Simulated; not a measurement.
Run report: TaN, band-structure calculation (part 1 of 2)

- system: TaN (P6/mmm, 6 atoms in the cell)
- method: DFT, PBE, PAW with the program's default frozen-core files, scalar-relativistic, no spin polarisation

The structure derives from an entry of the Crystallography Open Database. It belongs to a series of runs on one base structure; here: PAW files in place of LAPW. Figures and captions count atoms from 1; the log counts them from 0 in places.

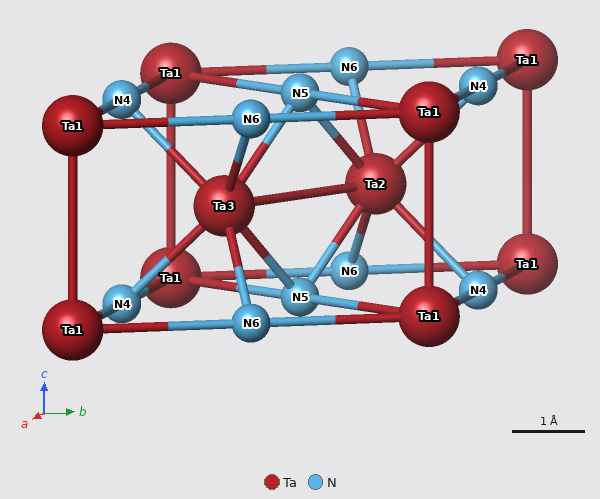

*The structure (ball-and-stick view of the cell of the calculation, seen slightly off an axis; atoms are numbered from 1 in the order of the input).*

### Results in brief

| quantity | value |
| --- | --- |
| outcome | converged |
| space group (tolerance 0.01 Å) | P6/mmm (191) |
| electrons treated | 54 |
| free energy | −30953.0240 eV |
| Fermi energy | 19.691 eV |
| pressure | 10.36 GPa |
| field gradient V_zz (10²¹ V/m²) | Ta −46.59, Ta −38.28, Ta −38.28, N 2.98, N 2.98, N 2.98 |
| electronic character | metal |
| largest force (length of the vector) | under 0.001 eV/Å |
| hardware | 2 threads of Arm Neoverse V2, 24 GiB of memory available, shared host |
| wall time | 39 s (CPU time 77 s) |
| peak memory | 0.42 GiB |

### Remarks

The program warns: the field gradients leave out spin–orbit coupling. Spin–orbit coupling is left out, which matters for Ta. The cell is under a pressure of 10.4 GPa at this level, so it is not at its volume of zero pressure.

### Input file
```yaml
crystal:
  lattice:
    - [5.1849992558, 0.0, 0.0]
    - [-2.5924996279, 4.4903410741, 0.0]
    - [0.0, 0.0, 2.908]
  atoms:
    - { symbol: Ta, position: [0.0, 0.0, 0.0] }
    - { symbol: Ta, position: [0.3333333333, 0.6666666667, 0.5] }
    - { symbol: Ta, position: [0.6666666667, 0.3333333333, 0.5] }
    - { symbol: "N", position: [0.5, 0.0, 0.0] }
    - { symbol: "N", position: [0.5, 0.5, 0.0] }
    - { symbol: "N", position: [0.0, 0.5, 0.0] }
kpoints:
  mp_grid: { grid: [5, 5, 8] }
  band_path:
    path:
      - [0.0, 0.0, 0.0]
      - [0.5, 0.0, 0.0]
      - [0.3333333333, 0.3333333333, 0.0]
      - [0.0, 0.0, 0.0]
      - [0.0, 0.0, 0.5]
      - [0.5, 0.0, 0.5]
      - [0.3333333333, 0.3333333333, 0.5]
      - [0.0, 0.0, 0.5]
      - [0.5, 0.0, 0.5]
    npoints: 14
scf:
  occupations: { method: fermi_dirac, width: 0.03 }
hamiltonian:
  xc: pbe
  pseudopotentials: { kind: paw }
output:
  forces: true
  stress: true
  eigenvalues: true
  efg: { contact_densities: true }
  populations: true
  bader: true
  dos: { projected: true, de: 0.2, e_range: [-14, 8] }
  write_density: true
  write_potential: true
  elf: true
  volumetric_format: npy
```

Command:
```bash
dft run input.yaml --threads 2 --pin off --max-ram 6144MiB --backend cpu --events-out ev --progress --plain --runs-dir out
```

### Output
```
Ta: output.efg is read without spin–orbit coupling, which moves field gradients at and beside such atoms by some per cent and up to a factor of two; PAW files take it under magnetization.noncollinear and magnetization.spin_orbit
Engine: dft, aarch64-unknown-linux-gnu
Pseudopotentials: kind: paw
Pseudopotential: Ta, paw, valence charge 13, recommended cutoff 420 eV (normal), Ta.paw
Pseudopotential: N, paw, valence charge 5, recommended cutoff 420 eV (normal), N.paw
Functional definition: PBE
  parameter kappa = 0.804
  parameter beta = 0.06672455060314922
  exchange = pbe_x(kappa = kappa, mu = beta*pi^2/3)
  correlation = pbe_c(beta = beta)
Crystal: 6 atoms, lattice volume = 67.705 Å³
Basis set: ecut = 420 eV, 1287 PW (Γ), exchange–correlation on 72×72×40 points (8 copies of the dense FFT grid, shifted against one another)
Bands: 33, of which v1, the nominal top of the filled ones, is band 27 counted from 1 (26 counted from 0)
Symmetry: 24 space group operations
Space group: P6/mmm (ITA 191), of the structure as read, at distance tolerance 4.1e-5 Å
k-points: 25 of 200
Non-local potential: Ta, projectors of the file, l = 0: 3, l = 1: 2, l = 2: 2, l = 3: 1
Non-local potential: N, projectors of the file, l = 0: 2, l = 1: 2, l = 2: 1
PAW form: soft (Blöchl's): semilocal exchange-correlation on the pseudo side does not see the compensation charge
PAW one-centre angular grid: Ta, 590 points (default); XC on 64 Gauss nodes
PAW one-centre angular grid: N, 110 points (default); XC on 64 Gauss nodes
Initial density: superposition of atomic densities (neutral atoms: chi_scale 0, normalization atom), corrected by the library's trained network
Initial wavefunctions: pseudopotential atomic-orbital guess
Functional: x = pbe(κ = 0.804, μ = 0.2195149727645171), c = pbe(β = 0.06672455060314922)
SCF iter   1: F=—  HF=-30953.043492 eV  |F-HF|=—  |Δ(HF+E_count)|=         —  Δρ=9.92e-3  dr2=1.08e-1  ethr=1.77e-3  ⟨swp⟩=5.9  Hψ=3433  notcnv=0
preconditioner: auto → Kerker (q_TF=auto, 2.627 Å⁻¹)  [metal: Δε(μ)=0.067 eV  Ē_g=9.372 eV  σ=0.030 eV  W_gap=0.48  n_scr=26 (ndim 8)  ℏωp=24.7 eV  f_vac=0.000  D(μ)=1.04/eV (n_scr^D=6)]
SCF iter   2: F=—  HF=-30953.026805 eV  |F-HF|=—  |Δ(HF+E_count)|=   1.67e-2  Δρ=4.31e-3  dr2=1.71e-2  ethr=2.00e-4  ⟨swp⟩=2.1  Hψ=1154  notcnv=0  defer=22
preconditioner: auto → Resta (q_TF=auto, 2.627 Å⁻¹)  ε∞=8.0  [insulator: Δε(μ)=0.085 eV  Ē_g=9.351 eV  σ=0.030 eV  W_gap=0.59  n_scr=26 (ndim 8)  ℏωp=24.7 eV  f_vac=0.000  D(μ)=0.89/eV (n_scr^D=6)  ε∞_Penn≈8.0]
SCF iter   3: F=—  HF=-30953.024276 eV  |F-HF|=—  |Δ(HF+E_count)|=   2.53e-3  Δρ=1.63e-3  dr2=1.73e-3  ethr=3.16e-5  ⟨swp⟩=2.0  Hψ=977  notcnv=0  defer=25
SCF iter   4: F=—  HF=-30953.024049 eV  |F-HF|=—  |Δ(HF+E_count)|=   2.27e-4  Δρ=6.06e-4  dr2=4.31e-4  ethr=3.20e-6  ⟨swp⟩=2.0  Hψ=1139  notcnv=0  defer=25
SCF iter   5: F=—  HF=-30953.023982 eV  |F-HF|=—  |Δ(HF+E_count)|=   6.66e-5  Δρ=1.76e-4  dr2=1.21e-5  ethr=7.98e-7  ⟨swp⟩=2.0  Hψ=1094  notcnv=0  defer=25
SCF iter   6: F=—  HF=-30953.023980 eV  |F-HF|=—  |Δ(HF+E_count)|=   2.88e-6  Δρ=2.56e-5  dr2=4.12e-7  ethr=2.24e-8  ⟨swp⟩=2.7  Hψ=1408  notcnv=0  defer=25
SCF iter   7: F=-30953.023980 eV  HF=-30953.023980 eV  |F-HF|=5.64e-10  |Δ(HF+E_count)|=   3.50e-8  Δρ=2.80e-6  dr2=3.63e-9  ethr=1.85e-10  ⟨swp⟩=13.0  Hψ=5725  notcnv=0
SCF 1 converged in 7 iterations: F = -30953.023980 eV  dr2 = 3.63e-9
  greatest PAW one-centre occupation: 0.999 electrons in one spin orbital (limit 2), on the Ta atom at site 2 (counted from 0), in its partial waves of l = 0
```

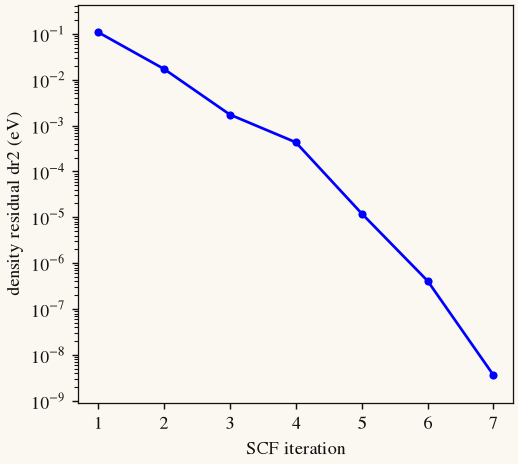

*Convergence of the self-consistent field: density residual dr2 against the SCF iteration.*

The residual falls at every step.

```
NSCF: frozen V_eff on 113 k-points
SCF converged after 7 iterations
Free energy (F): -30953.023980 eV
Harris-Foulkes:  -30953.023980 eV  (|F-HF|=5.64e-10)
Internal energy: -30953.021326 eV  (E = F + TS)
E sigma→0 (E₀):  -30953.022653 eV
Entropy (-TS):   -0.002654 eV (-0.442 meV/atom)
Fermi energy:    19.691309 eV
--- Per-component energies (eV) ---
  E_band       = -212.668179
  E_kinetic    = 1500.692295
  E_local      = -2062.174695  (includes V_loc(G=0)·N_el)
  E_nonlocal   = 180.728173
  E_hartree    = 706.400993
  E_xc         = -839.514441
  E_vxc        = -846.646085  (∫ρ·V_xc dr)
  E_paw        = -25572.953573  (= ΣΔE_a)
  E_vpaw       = -398.070409  (= ΣTr[D̂ρ^β])
  E_aug_tail   = 0.000882  (compensation charges beyond the density's cutoff)
  E_ewald      = -4866.200960
  E_smearing   = -0.002654  (= −TS)
  E_closure    = 0.000000  (closes the sum)
  Σ components = -30953.023980   (vs F -30953.023980, Δ=0.00e0)
--- Forces (eV/Å), atoms counted from 1 ---
  atom   1  Ta     0.00000000     0.00000000     0.00000000
  atom   2  Ta     0.00000000    -0.00000000    -0.00000000
  atom   3  Ta     0.00000000     0.00000000     0.00000000
  atom   4  N      0.00000000     0.00000000    -0.00000000
  atom   5  N      0.00000000     0.00000000    -0.00000000
  atom   6  N     -0.00000000     0.00000000     0.00000000
  max |Σ_I F_I| component: 3.70e-17 eV/Å
--- Stress (GPa, compression-positive) ---
       10.010239       0.000000       0.000000
        0.000000      10.010239       0.000000
        0.000000       0.000000      11.046369
  P = ⅓ Tr σ = 10.3556 GPa (103.556 kbar)
--- PAW observables at the nuclei: V_zz in 10²¹ V/m², potentials from the cell's mean, atoms counted from 1 ---
  atom   1  Ta V_zz =   -46.593374   η = 0.0000   by run symmetry: allowed
            electrostatic potential = -14499.276661 V   contact ρ = 8154418.188807 e/Å³
  atom   2  Ta V_zz =   -38.282349   η = 0.0000   by run symmetry: allowed
            electrostatic potential = -14499.667326 V   contact ρ = 8154472.667883 e/Å³
  atom   3  Ta V_zz =   -38.282349   η = 0.0000   by run symmetry: allowed
            electrostatic potential = -14499.667326 V   contact ρ = 8154472.667883 e/Å³
  atom   4  N  V_zz =    +2.980302   η = 0.7631   by run symmetry: allowed
            electrostatic potential = -528.999024 V   contact ρ = 1414.654876 e/Å³
  atom   5  N  V_zz =    +2.980302   η = 0.7631   by run symmetry: allowed
            electrostatic potential = -528.999024 V   contact ρ = 1414.654876 e/Å³
  atom   6  N  V_zz =    +2.980302   η = 0.7631   by run symmetry: allowed
            electrostatic potential = -528.999024 V   contact ρ = 1414.654876 e/Å³
--- Band table (eV; the first three rows and the last of 25) ---
  k-point 0: bands = ["-49.5532", "-49.5047", "-49.1893", "-16.4762", "-16.4762", "-16.0826", "-16.0826", "-15.8654", "-15.7472", "-15.7472", "-15.7257", "-14.9728", "1.2080", "4.4519", "4.4519", "9.3965", "12.4709", "12.4709", "13.4645", "13.4645", "14.0922", "16.4763", "16.6452", "16.6452", "17.1545", "17.6114", "18.4416", "18.4416", "20.5071", "20.5071", "20.9413", "21.8561", "21.8561"]
  k-point 1: bands = ["-49.5462", "-49.4979", "-49.1838", "-16.4530", "-16.4530", "-16.0585", "-16.0585", "-16.0124", "-15.8568", "-15.7445", "-15.7445", "-15.0722", "1.5569", "4.2878", "4.2878", "9.9628", "12.4757", "12.4757", "13.3564", "13.3564", "13.9162", "15.8850", "15.8850", "16.4786", "17.2312", "18.2739", "18.7794", "18.7794", "20.3883", "20.3883", "21.1116", "22.1341", "22.1341"]
  k-point 2: bands = ["-49.5292", "-49.4815", "-49.1706", "-16.3964", "-16.3964", "-16.3521", "-16.1624", "-15.9964", "-15.9964", "-15.7416", "-15.7416", "-15.3058", "2.4531", "3.8971", "3.8971", "11.4465", "12.2812", "12.2812", "12.7658", "13.2098", "13.2098", "15.1324", "15.1324", "17.4235", "17.6503", "18.9173", "18.9173", "19.5175", "19.5175", "19.9838", "21.5770", "22.7100", "22.7100"]
  k-point 24: bands = ["-49.4866", "-49.4769", "-49.1518", "-16.7276", "-16.6692", "-16.3637", "-16.1655", "-16.0471", "-15.8492", "-15.7522", "-15.7400", "-15.6024", "3.2970", "3.6671", "3.8956", "11.4356", "12.0693", "12.4104", "12.4705", "13.0109", "13.1932", "13.8631", "15.7908", "16.1242", "16.7664", "17.7369", "17.8109", "21.5114", "21.7049", "22.6313", "22.7305", "22.8117", "23.3927"]
--- Löwdin populations: 6 sites ---
  site symbol       q [e]
     0     Ta     12.5066
     1     Ta     12.0668
     2     Ta     12.0668
     3      N      5.6888
     4      N      5.6888
     5      N      5.6888
  spilling = 0.005435 (of n_electrons = 54.000000)
--- Bader charges: 6 sites ---
  site symbol  charge [e]  shift [e]
     0     Ta      0.7798     0.0014
     1     Ta      2.1380     0.0030
     2     Ta      2.1380     0.0030
     3      N     -1.6853     0.0015
     4      N     -1.6853     0.0015
     5      N     -1.6853     0.0015
  estimated error of the sums over rays = 8.6e-4 e
```

### File bader_charges.tsv
```
# site	symbol	x_ang	y_ang	z_ang	partial_charge_e	electrons	volume_ang3	relative_density_drop	shared_charge_e	partial_wave_shift_e
# quadrature_error_electrons = 8.6e-4
0	Ta	0.0000	0.0000	0.0000	0.77984	72.22016	17.41	-	0.77984	0.00138
1	Ta	0.0000	2.9936	1.4540	2.13802	70.86198	10.41	-	2.13802	0.00300
2	Ta	2.5925	1.4968	1.4540	2.13802	70.86198	10.41	-	2.13802	0.00300
3	N	2.5925	0.0000	0.0000	-1.68529	8.68529	9.83	-	-1.68529	0.00154
4	N	1.2962	2.2452	0.0000	-1.68530	8.68530	9.83	-	-1.68530	0.00154
5	N	-1.2962	2.2452	0.0000	-1.68529	8.68529	9.83	-	-1.68529	0.00154
```

### File dos.tsv
```
# E-E_F[eV]	g_bin_mean(E)[states/eV]	N(E)
# format = dft-dos/2
# fermi_ev = 19.691309
# fermi_mp_grid = 5 5 8
# fermi_mp_shift = 0 0 0
# tetrahedron_fermi_ev = 19.720322
# g_bin_mean(E): the states in a bin one row spacing wide, centred on E, divided by that spacing. States that the method places at a single energy (under output.dos.method: tetrahedron, those of a tetrahedron whose four corners have one energy) are counted whole in the row whose bin holds that energy (on the edge of two bins, in the lower row). The sum of g_bin_mean over a run of rows, times the row spacing, is the number of states from half a spacing under the first of them to half a spacing over the last (a plain sum, not the trapezoid rule).
-14.000000	0.000000e0	3.000000e1
-13.800000	0.000000e0	3.000000e1
-13.600000	0.000000e0	3.000000e1
-13.400000	0.000000e0	3.000000e1
-13.200000	0.000000e0	3.000000e1
-13.000000	0.000000e0	3.000000e1
-12.800000	0.000000e0	3.000000e1
-12.600000	0.000000e0	3.000000e1
-12.400000	0.000000e0	3.000000e1
-12.200000	0.000000e0	3.000000e1
-12.000000	0.000000e0	3.000000e1
-11.800000	0.000000e0	3.000000e1
-11.600000	0.000000e0	3.000000e1
-11.400000	0.000000e0	3.000000e1
-11.200000	0.000000e0	3.000000e1
-11.000000	0.000000e0	3.000000e1
-10.800000	0.000000e0	3.000000e1
-10.600000	0.000000e0	3.000000e1
-10.400000	0.000000e0	3.000000e1
```
